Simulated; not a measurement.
**W: geometry relaxation (part 2 of 2)**

W (slab, 4 atoms in the cell); DFT PBEsol, scalar-relativistic, plane waves, PAW, PAW set soft_1, no spin polarisation; cutoff 420 eV, 9×9×1 k-mesh, Gaussian smearing of 0.1 eV. The structure derives from an entry of the Crystallography Open Database. The input holds or restrains some coordinates.

Geometry of the input (Å; fractional positions):
```
3.1545  0.0000  0.0000
0.0000  3.1545  0.0000
0.0000  0.0000  18.7318
W  0.5000  0.5000  0.3737
W  0.0000  0.0000  0.4579
W  0.5000  0.5000  0.5421
W  0.0000  0.0000  0.6263
```

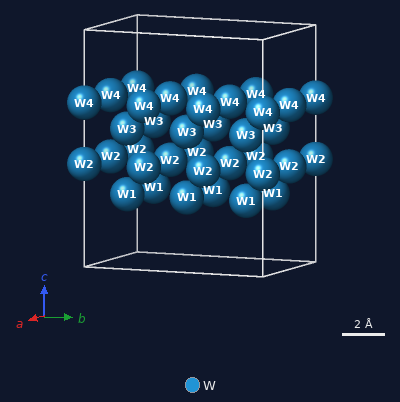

The geometry at step 3 of the log (spheres-only view of the 2 × 3 repeat of the cell, with the vacuum cut short, seen slightly off an axis; atoms are numbered from 1 in the order of the input).

## Output, continued
```
SCF iter   1: F=—  HF=-41024.692077 eV  |F-HF|=—  |Δ(HF+E_count)|=         —  Δρ=1.17e-3  dr2=1.92e-2  ethr=2.20e-4  p=0.004 e·Å  D=4.18e-3 V/Å  ΔV_dip=-0.08 eV  dr2_dipole=6.10e-3  V_vac-E_F(+/−)=4.22/4.29 eV  ⟨swp⟩=2.0  Hψ=830  notcnv=0  defer=1
efield: sawtooth ramp at fractional position 0.9800 (handed on by an earlier solve), width 0.0400; the density the first Hamiltonian is built on has a dipole p = 0.004 e·Å; the dipole correction subtracts the counter field D = 4.18e-3 V/Å, which shifts the + side's vacuum level by -0.08 eV against the − side's; the planar-averaged density in the ramp window peaks in size at 3.6e-6 e/Å³
preconditioner: auto → LDOS  [metal: Δε(μ)=0.053 eV  Ē_g=4.193 eV  σ=0.100 eV  W_gap=0.29  n_scr=40 (ndim 8)  ℏωp=13.3 eV  f_vac=0.547  D(μ)=6.79/eV (n_scr^D=50)  β→1.0]
SCF iter   2: F=—  HF=-41024.691518 eV  |F-HF|=—  |Δ(HF+E_count)|=   5.59e-4  Δρ=4.02e-4  dr2=1.26e-3  ethr=3.44e-5  p=0.006 e·Å  D=5.42e-3 V/Å  ΔV_dip=-0.10 eV  dr2_dipole=9.76e-6  V_vac-E_F(+/−)=4.19/4.30 eV  ⟨swp⟩=1.1  Hψ=631  notcnv=0  defer=1
SCF iter   3: F=—  HF=-41024.691442 eV  |F-HF|=—  |Δ(HF+E_count)|=   7.60e-5  Δρ=2.16e-4  dr2=5.25e-4  ethr=2.26e-6  p=0.004 e·Å  D=4.31e-3 V/Å  ΔV_dip=-0.08 eV  dr2_dipole=9.37e-5  V_vac-E_F(+/−)=4.22/4.30 eV  ⟨swp⟩=3.2  Hψ=1052  notcnv=0  defer=1
SCF iter   4: F=—  HF=-41024.691401 eV  |F-HF|=—  |Δ(HF+E_count)|=   4.12e-5  Δρ=4.20e-5  dr2=1.48e-5  ethr=9.38e-7  p=0.005 e·Å  D=4.51e-3 V/Å  ΔV_dip=-0.08 eV  dr2_dipole=3.51e-6  V_vac-E_F(+/−)=4.21/4.30 eV  ⟨swp⟩=2.6  Hψ=720  notcnv=0  defer=1
SCF iter   5: F=—  HF=-41024.691368 eV  |F-HF|=—  |Δ(HF+E_count)|=   3.31e-5  Δρ=1.12e-5  dr2=7.19e-7  ethr=2.64e-8  p=0.005 e·Å  D=4.51e-3 V/Å  ΔV_dip=-0.08 eV  dr2_dipole=1.05e-7  V_vac-E_F(+/−)=4.21/4.30 eV  ⟨swp⟩=2.1  Hψ=691  notcnv=0  defer=1
SCF iter   6: F=-41024.691368 eV  HF=-41024.691368 eV  |F-HF|=3.30e-8  |Δ(HF+E_count)|=   2.06e-7  Δρ=4.06e-6  dr2=8.75e-8  ethr=1.79e-10  p=0.005 e·Å  D=4.48e-3 V/Å  ΔV_dip=-0.08 eV  dr2_dipole=1.65e-8  V_vac-E_F(+/−)=4.21/4.30 eV  ⟨swp⟩=10.1  Hψ=2474  notcnv=0
SCF 5 converged in 6 iterations: F = -41024.691368 eV  dr2 = 8.75e-8
relax step   5: F+E_penalty+E_count = -41024.69136773 eV  Δ(F+E_penalty+E_count) = -4.709e-4 eV  max|allowed force component| = 8.172e-3 eV/Å  Δτ_max = 0.0111 Å  (6 SCF iters, accepted)
```

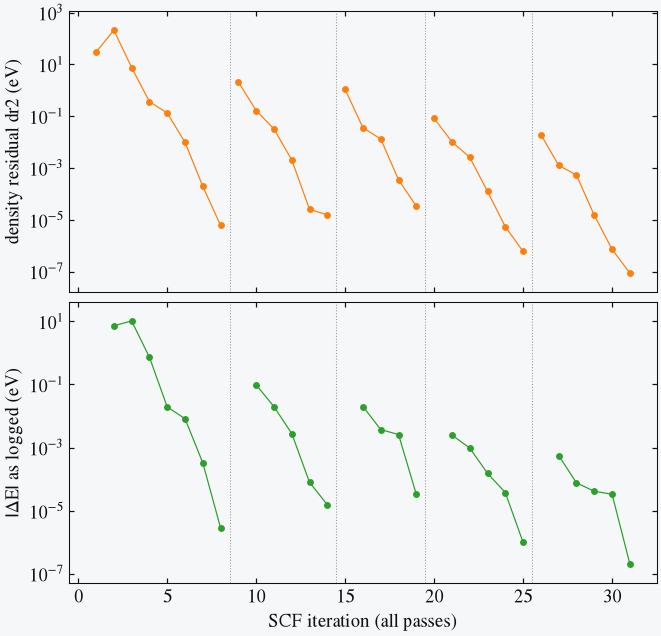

Convergence of the self-consistent field: density residual dr2 and size of the energy change against the SCF iteration. The dotted lines part the SCF passes of the relaxation: geometry steps, rejected trials and re-solves on a re-selected basis. The 5 passes take 5 to 8 iterations each, 31 in all.

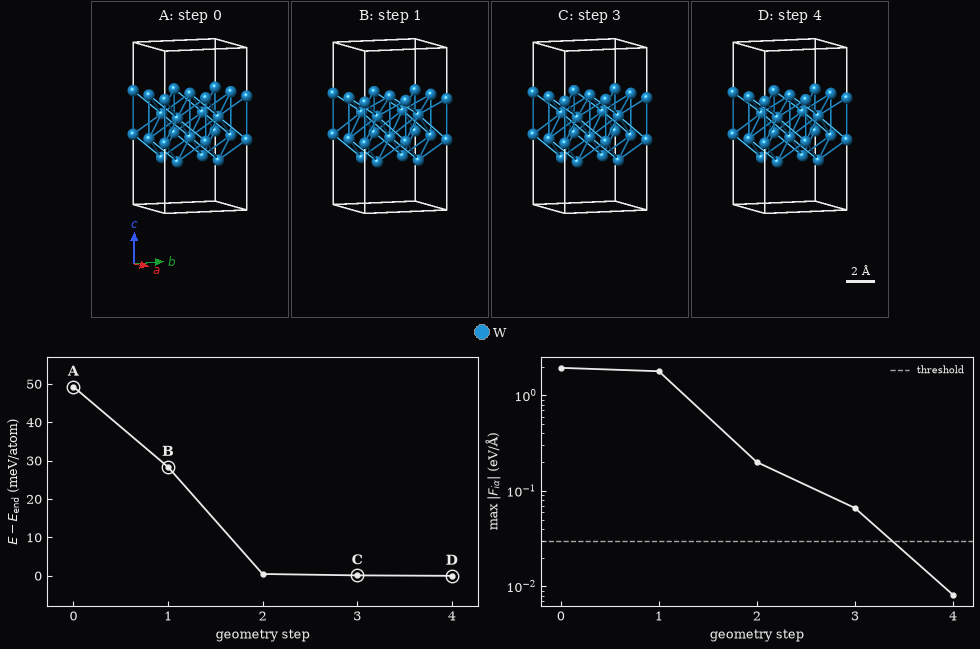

Frames of the restrained relaxation (ball-and-stick view of the 2 × 2 repeat of the cell, with the vacuum cut short, seen slightly off an axis) above the curves, on which the letters mark them (the first geometry is step 0 here and step 1 in the log).

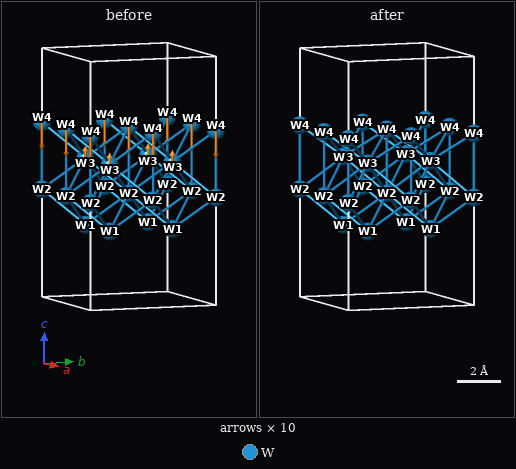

Before (left) and after (right) the restrained relaxation, at one scale (ball-and-stick view of the 2 × 2 repeat of the cell, with the vacuum cut short, seen slightly off an axis). The orange arrows give the displacements, magnified 10 times. The atom that moves furthest is W4 (0.13 Å). The cell doesn't change. Distances before and after: W2–W4 3.155 → 3.020 Å, W3–W4 2.732 → 2.626 Å, W2–W3 2.732 → 2.766 Å. Among the angles that change: W3–W4–W3 109.5° → 116.3°, W2–W4–W3 54.7° → 58.2°, W3–W4–W3 70.5° → 73.8°. Over 4 geometry steps the energy falls by 49.3 meV per atom. The largest force component left free by the constraints goes from 1.9 to 0.0082 eV/Å. (Atoms are counted from 1 in the order of the input.)

```
SCF converged after 6 iterations
Free energy (F): -41024.691368 eV
Harris-Foulkes:  -41024.691368 eV  (|F-HF|=3.30e-8)
Internal energy: -41024.658241 eV  (E = F + TS)
E sigma→0 (E₀):  -41024.674804 eV
Entropy (-TS):   -0.033127 eV (-8.282 meV/atom)
Fermi energy:    4.787201 eV
Dipole field:    D = 0.004663 V/Å  (p = 0.004803 e·Å, saw-weighted, corrected)
Work function:   Φ+ = 4.2108 eV   Φ− = 4.2982 eV
Levels:          The Fermi level and band energies are counted from a zero that moves with the ramp; work functions are not
--- Per-component energies (eV) ---
  E_band       = -1293.800699
  E_kinetic    = 1681.378001
  E_local      = -42548.408045  (includes V_loc(G=0)·N_el)
  E_nonlocal   = -88.323401
  E_hartree    = 20618.011753
  E_xc         = -1057.255956
  E_vxc        = -916.111597  (∫ρ·V_xc dr)
  E_paw        = -33805.204147  (= ΣΔE_a)
  E_vpaw       = -658.360086  (= ΣTr[D̂ρ^β])
  E_aug_tail   = 0.000605  (compensation charges beyond the density's cutoff)
  E_efield     = 0.000011  (sawtooth field / dipole correction)
  E_vefield    = 0.005025  (∫n·V_field dr)
  E_ewald      = 14174.255506
  E_core_change = 0.887431  (= ΣΔE_core)
  E_smearing   = -0.033127  (= −TS)
  E_closure    = 0.000000  (closes the sum)
  Σ components = -41024.691368   (vs F -41024.691368, Δ=0.00e0)
--- Forces (eV/Å), atoms counted from 1 ---
  atom   1  W     -0.00000000     0.00000000     1.89922248
  atom   2  W      0.00000000     0.00000000    -1.90560458
  atom   3  W      0.00000000     0.00000000     0.00817151
  atom   4  W     -0.00000000     0.00000000    -0.00206898
  max |Σ_I F_I| component: 2.80e-4 eV/Å
--- Band table (eV; the first three rows and the last of 15) ---
  k-point 0: bands = ["-68.9938", "-68.8993", "-68.8361", "-68.6719", "-33.4631", "-33.3954", "-33.3954", "-33.3545", "-33.1427", "-33.1427", "-33.0919", "-32.7689", "-32.7689", "-32.6680", "-32.4904", "-32.4904", "-3.5986", "-1.1960", "-0.4078", "0.0888", "0.8827", "1.2751", "3.9905", "3.9905", "4.0955", "4.1486", "4.4256", "4.6334", "4.6334", "4.7064", "5.6629", "6.0278", "6.0278", "6.4870"]
  k-point 1: bands = ["-68.9881", "-68.8959", "-68.8357", "-68.6771", "-33.5226", "-33.4330", "-33.3687", "-33.3179", "-33.2547", "-33.1286", "-32.9654", "-32.8422", "-32.7784", "-32.6304", "-32.5144", "-32.5052", "-3.3243", "-1.0236", "-0.2209", "0.2725", "0.8470", "1.4896", "3.4926", "3.5135", "3.8546", "4.1789", "4.4403", "4.7487", "4.8075", "5.1044", "5.1931", "6.2694", "6.5785", "6.7682"]
  k-point 2: bands = ["-68.9724", "-68.8896", "-68.8316", "-68.6924", "-33.6305", "-33.5301", "-33.3508", "-33.2928", "-33.2731", "-33.0887", "-32.9197", "-32.8645", "-32.8068", "-32.6375", "-32.5835", "-32.5075", "-2.5723", "-0.6815", "0.1553", "0.5981", "0.8427", "2.3831", "2.8449", "3.1831", "3.2729", "3.9942", "4.2388", "4.6975", "4.8561", "5.4374", "5.7554", "6.1303", "6.6431", "7.1969"]
  k-point 14: bands = ["-68.9179", "-68.8935", "-68.7808", "-68.7371", "-33.7691", "-33.7578", "-33.4628", "-33.4205", "-33.2312", "-33.1763", "-33.0393", "-32.9872", "-32.8900", "-32.8437", "-32.5330", "-32.5234", "-0.2131", "-0.0916", "1.4821", "1.6483", "2.0003", "2.2860", "2.3765", "2.4369", "3.3226", "3.4378", "5.9922", "6.2083", "6.6863", "6.6961", "6.7840", "7.0802", "7.6770", "7.9305"]
--- Relaxed structure (5 steps of the walk, 5 accepted, 0 SCFs on fresh bases) ---
  F+E_penalty+E_count = -41024.69136773 eV   max|allowed force component| = 8.172e-3 eV/Å
  atoms:
    - { symbol: W, position: [0.5, 0.5, 0.37369602380000005] }
    - { symbol: W, position: [0.0, 0.0, 0.4578986746] }
    - { symbol: W, position: [0.5, 0.5, 0.5451732043965056] }
    - { symbol: W, position: [2.2894777673697683e-35, 0.0, 0.6191411241576787] }
```

## Trajectory as extended XYZ (Å, eV, eV/Å), 5 frames, from step=1 to step=5
```
4
Lattice="3.1545 0.0000 0.0000 0.0000 3.1545 0.0000 0.0000 0.0000 18.7318" Properties=species:S:1:pos:R:3:forces:R:3 step=1 energy=-41024.49429
W     1.5773    1.5773    7.0000    0.0000   0.0000   1.8415
W     0.0000    0.0000    8.5773    0.0000   0.0000  -1.9438
W     1.5773    1.5773   10.1545    0.0000   0.0000   1.9444
W     0.0000    0.0000   11.7318    0.0000   0.0000  -1.8410
4
Lattice="3.1545 0.0000 0.0000 0.0000 3.1545 0.0000 0.0000 0.0000 18.7318" Properties=species:S:1:pos:R:3:forces:R:3 step=2 energy=-41024.57788
W     1.5773    1.5773    7.0000    0.0000   0.0000   2.3227
W     0.0000    0.0000    8.5773    0.0000   0.0000  -2.0673
W     1.5773    1.5773   10.2862    0.0000   0.0000  -1.7909
W     0.0000    0.0000   11.5371    0.0000   0.0000   1.5390
4
Lattice="3.1545 0.0000 0.0000 0.0000 3.1545 0.0000 0.0000 0.0000 18.7318" Properties=species:S:1:pos:R:3:forces:R:3 step=3 energy=-41024.68945
W     1.5773    1.5773    7.0000    0.0000   0.0000   1.8767
W     0.0000    0.0000    8.5773    0.0000   0.0000  -2.0146
W     1.5773    1.5773   10.2049    0.0000   0.0000  -0.0674
W     0.0000    0.0000   11.5767    0.0000   0.0000   0.2002
4
Lattice="3.1545 0.0000 0.0000 0.0000 3.1545 0.0000 0.0000 0.0000 18.7318" Properties=species:S:1:pos:R:3:forces:R:3 step=4 energy=-41024.69090
W     1.5773    1.5773    7.0000    0.0000   0.0000   1.9302
W     0.0000    0.0000    8.5773    0.0000   0.0000  -1.8336
W     1.5773    1.5773   10.2203    0.0000   0.0000  -0.0297
W     0.0000    0.0000   11.6087    0.0000   0.0000  -0.0663
4
Lattice="3.1545 0.0000 0.0000 0.0000 3.1545 0.0000 0.0000 0.0000 18.7318" Properties=species:S:1:pos:R:3:forces:R:3 step=5 energy=-41024.69137
W     1.5773    1.5773    7.0000    0.0000   0.0000   1.8992
W     0.0000    0.0000    8.5773    0.0000   0.0000  -1.9056
W     1.5773    1.5773   10.2121    0.0000   0.0000   0.0082
W     0.0000    0.0000   11.5976    0.0000   0.0000  -0.0021
```

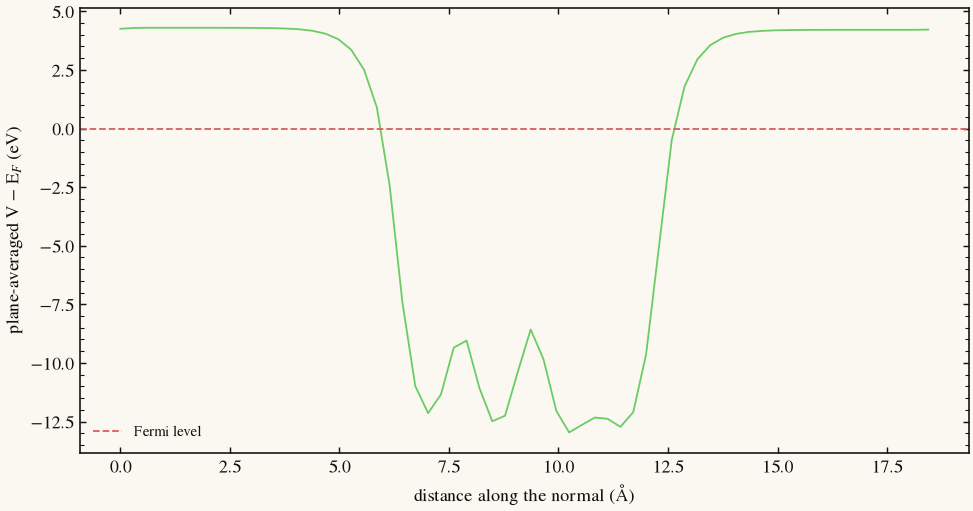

Plane average of the electrostatic potential energy of an electron across the cell, from the Fermi level. The vacuum level lies 4.21 eV above the Fermi level on the upper side and 4.30 eV on the lower.

## Results in brief

```tsv
quantity	value
outcome	converged under the restraints of the input
electrons treated	56
free energy	−41024.6914 eV
work function, top face	4.21 eV
work function, bottom face	4.30 eV
Fermi energy	4.787 eV
gap on the k-point mesh	none (metallic)
final volume	186.40 Å³
work function (upper face)	4.21 eV
largest force (length of the vector) at the end, held atoms and coordinates included	1.906 eV/Å
hardware	1 thread of Arm Neoverse V1, 24 GiB of memory available, shared host
wall time	46 s
peak memory	0.39 GiB
```

## Remarks

The program warns: the PAW datasets were made with another functional. Spin–orbit coupling is left out, which matters for W.
